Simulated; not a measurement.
# ZrO2: what the fields show

```yaml
crystal:
  lattice:
    - [5.21884, 0.00000, 0.00000]
    - [0.00000, 5.31038, 0.00000]
    - [0.00000, 0.00000, 10.21635]
  atoms:
    - { symbol: Zr, position: [0.54094, 0.84118, 0.13815] }
    - { symbol: Zr, position: [0.95906, 0.34118, 0.13815] }
    - { symbol: Zr, position: [0.45906, 0.34118, 0.36185] }
    - { symbol: Zr, position: [0.04094, 0.84118, 0.36185] }
    - { symbol: Zr, position: [0.95906, 0.15882, 0.63815] }
    - { symbol: Zr, position: [0.54094, 0.65882, 0.63815] }
    - { symbol: Zr, position: [0.45906, 0.15882, 0.86185] }
    - { symbol: Zr, position: [0.04094, 0.65882, 0.86185] }
    - { symbol: O, position: [0.83463, 0.66987, 0.03380] }
    - { symbol: O, position: [0.66537, 0.16987, 0.03380] }
    - { symbol: O, position: [0.24891, 0.08711, 0.22457] }
    - { symbol: O, position: [0.25109, 0.58711, 0.22457] }
    - { symbol: O, position: [0.74891, 0.08711, 0.27543] }
    - { symbol: O, position: [0.75109, 0.58711, 0.27543] }
    - { symbol: O, position: [0.16537, 0.16987, 0.46620] }
    - { symbol: O, position: [0.33463, 0.66987, 0.46620] }
    - { symbol: O, position: [0.66537, 0.33013, 0.53380] }
    - { symbol: O, position: [0.83463, 0.83013, 0.53380] }
    - { symbol: O, position: [0.24891, 0.41289, 0.72457] }
    - { symbol: O, position: [0.25109, 0.91289, 0.72457] }
    - { symbol: O, position: [0.74891, 0.41289, 0.77543] }
    - { symbol: O, position: [0.75109, 0.91289, 0.77543] }
    - { symbol: O, position: [0.16537, 0.33013, 0.96620] }
    - { symbol: O, position: [0.33463, 0.83013, 0.96620] }
```

Space group Pbca; a cell that goes back to a database of computed crystals (as listed there, or changed since), not necessarily the ambient phase.

Method: DFT, r2SCAN, plane-wave PAW, default files, scalar-relativistic.

In a PAW calculation such maps are meaningful between the atoms, not at the nuclei.

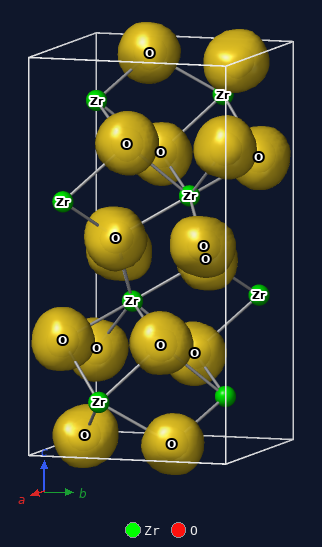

Figure 1. Isosurface of the ELF at 0.75 (yellow), seen slightly off an axis. Only the valence region is drawn (cores and ρ < 0.01 e/Å³ removed). Sticks mark near contacts.

Identify the bonds, lone pairs and shells in this picture.

Answer. The surface consists of 16 regions wrapped around O (the valence shell of each), counted in one cell of 24 atoms. Any copies at cell faces, edges or corners count once. Along the contacts the grid gives the following. Zr–O (2.06 Å): the ELF peaks at about 0.85 in the valence shell of O, 0.6 Å from its nucleus, and drops to about 0.25 between the two atoms (no shared electron pair shows on this line). Zr–O (2.15 Å): the ELF peaks at about 0.85 in the valence shell of O, 0.6 Å from its nucleus, and drops to about 0.20 between the two atoms; no localised pair shows between them.

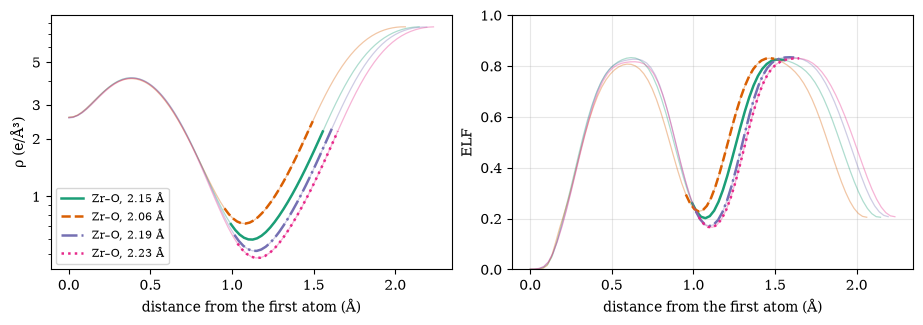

Figure 2. Valence charge density (pseudo) and electron localisation function along straight lines between neighbouring atoms. Thin, pale parts lie inside the atomic spheres.

Compare the contacts.

Answer. Zr–O (2.15 Å): ρ is about 0.61 e/Å³ halfway; the ELF peaks at about 0.85 in the valence shell of O, 0.6 Å from its nucleus, and drops to about 0.20 between the two atoms (no localised pair shows between them).
Zr–O (2.06 Å): ρ is about 0.74 e/Å³ halfway; the ELF peaks at about 0.85 in the valence shell of O, 0.6 Å from its nucleus, and drops to about 0.25 between the two atoms: no localised pair shows between them.
Zr–O (2.19 Å): the density is about 0.53 e/Å³ at the midpoint; the ELF peaks at about 0.85 in the valence shell of O, 0.6 Å from its nucleus, and drops to about 0.15 between the two atoms (no localised pair shows between them).
Zr–O (2.23 Å): ρ at the midpoint is about 0.49 e/Å³; the ELF peaks at about 0.85 in the valence shell of O, 0.6 Å from its nucleus, and drops to about 0.15 between the two atoms: no shared electron pair shows on this line.

Metal or insulator at this level of theory?

Answer. It is gapped, with a Kohn–Sham gap of 4.1 eV at the computed k-points (the band edges may lie off the mesh, which would make the gap smaller).

A run of the calculation behind this (24 atoms in its input) needed 43 s (wall time) on one thread of AMD EPYC 9R45 (Zen 5). The command was `dft run input.yaml --threads 1 --pin off --max-ram 2560MiB --backend cpu --events-out ev --progress --plain --runs-dir out`. The host was shared, and the program was a development build.
